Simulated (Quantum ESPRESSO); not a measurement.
**InP: 7 runs along one coordinate**

System: InP (F-43m, 2 atoms in the cell).
Method: Kohn-Sham DFT of a periodic cell, RGE2, PseudoDojo 0.4.1 SR PBE standard, no spin polarisation (Quantum ESPRESSO 7.5).

The 7 runs differ only in the geometry, by an even scaling of the cell at fixed fractional positions. The structure derives from an entry of the Crystallography Open Database.

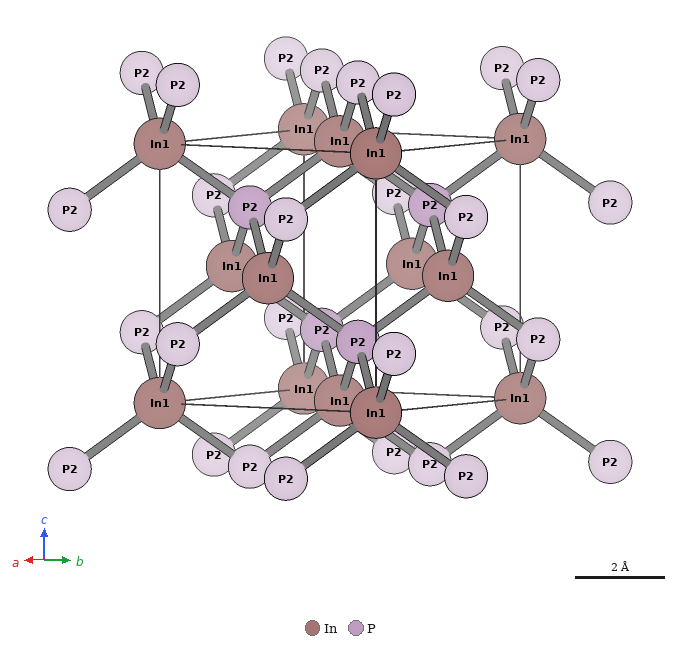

Figure 1. The structure of run 4 (ball-and-stick view of the cell 4 times as large as that of the calculation, set on its symmetry axes, seen at an oblique angle; neighbours outside the cell are drawn fainter; atoms are numbered from 1 in the order of the input).

**Input of run 4**
```
&CONTROL
  calculation = 'scf'
  prefix = 'pwscf'
  outdir = './tmp'
  pseudo_dir = './pseudo'
  tprnfor = .true.
  tstress = .true.
  disk_io = 'nowf'
/
&SYSTEM
  ibrav = 0
  nat = 2
  ntyp = 2
  ecutwfc = 70
  nbnd = 15
  input_dft = 'XC-000I-000I-142L-143L-000I-000I'
  occupations = 'smearing'
  smearing = 'fd'
  degauss = 0.00367493
/
&ELECTRONS
  conv_thr = 4d-10
  electron_maxstep = 120
  mixing_beta = 0.5
/
ATOMIC_SPECIES
In   114.8180 In.upf
P     30.9738 P.upf
CELL_PARAMETERS angstrom
   0.0000000000    2.9305000000    2.9305000000
   2.9305000000    0.0000000000    2.9305000000
   2.9305000000    2.9305000000    0.0000000000
ATOMIC_POSITIONS crystal
In     0.0000000000    0.0000000000    0.0000000000
P      0.7500000000    0.7500000000    0.7500000000
K_POINTS automatic
8 8 8 0 0 0
```

Command:
```bash
OMP_NUM_THREADS=1 pw.x -in pw.in > pw.out
```

Run 5 differs from it as follows:
```diff
-   0.0000000000    2.9305000000    2.9305000000
-   2.9305000000    0.0000000000    2.9305000000
-   2.9305000000    2.9305000000    0.0000000000
+   0.0000000000    2.9499078504    2.9499078504
+   2.9499078504    0.0000000000    2.9499078504
+   2.9499078504    2.9499078504    0.0000000000
```

**Results, with one run withheld**

```csv
run,volume per atom (Å³),"free energy per atom, from the lowest run given (meV)",pressure (GPa),gap on the mesh (eV)
1,23.657,43.00,6.91,1.02
2,24.160,24.27,5.02,0.91
3,24.663,11.16,3.33,0.80
4,25.167,3.09,1.82,0.70
5,25.670,?,?,?
6,26.173,0.00,−0.76,0.49
7,26.677,4.10,−1.85,0.38
```

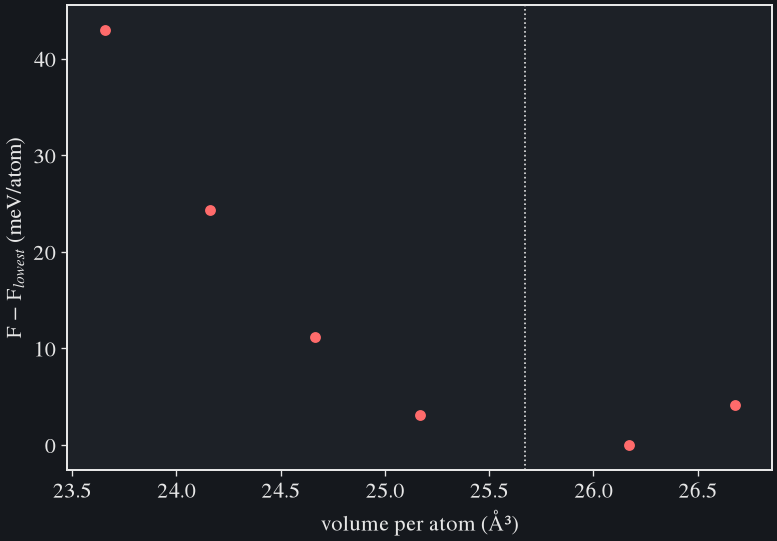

Figure 2. Free energy per atom of the runs given; the dotted line marks run 5.

Fit the runs given and predict run 5.

A cubic polynomial in V^(−2/3) (the Birch–Murnaghan form), fitted to the 6 runs given, misses them by at most 0.01 meV per atom. With x = V^(−2/3) − 0.11682 Å⁻², it reads F = 4.6043 + 4366.1 x + 8.9769e+05 x² + 2.5965e+06 x³ (meV per atom). At run 5 it gives −0.47 meV per atom, and the run itself gives −0.48. The slope of the fit gives a pressure −dF/dV of 0.47 GPa there, and the run prints 0.46 GPa. The fit has its minimum at 25.857 Å³ per atom, where V d²F/dV² gives 63.3 GPa: the bulk modulus at this level, since symmetry fixes the shape and the positions. The gap on the mesh goes, without turning, from 1.02 eV in run 1 to 0.38 eV in run 7; run 5 has 0.59 eV. These are gaps of this functional on this mesh, which can miss the band edges; they aren't the measured gap.

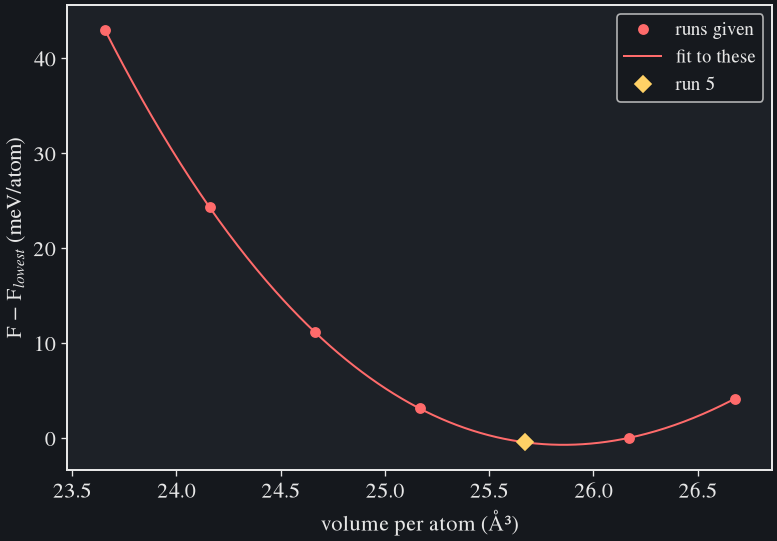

Figure 3. The fit and the withheld run.

**Some lines of the output (run 5)**
```
[...]
     unit-cell volume          =     346.4591 (a.u.)^3
     number of k points=    29  Fermi-Dirac smearing, width (Ry)=  0.0037
     total energy              =    -146.35683182 Ry
     total energy              =    -146.37796343 Ry
     total energy              =    -146.37853904 Ry
     total energy              =    -146.37860874 Ry
     total energy              =    -146.37862223 Ry
     total energy              =    -146.37862303 Ry
     total energy              =    -146.37862310 Ry
     the Fermi energy is     7.2115 ev
!    total energy              =    -146.37862310 Ry
     The total energy is F=E-TS. E is the sum of the following terms:
     Computing stress (Cartesian axis) and pressure
          total   stress  (Ry/bohr**3)                   (kbar)     P=        4.57
```

Notes: Also noted for this run: potentials made for another functional. Points of doubt noted for this run: potentials made for another functional.

Timing: 7 timed runs behind this (RGE2 single point; inputs of 2 atoms) took 29 to 33 s of wall time each (median 29 s), on one thread of Arm Neoverse V1. The hosts were shared with other jobs.
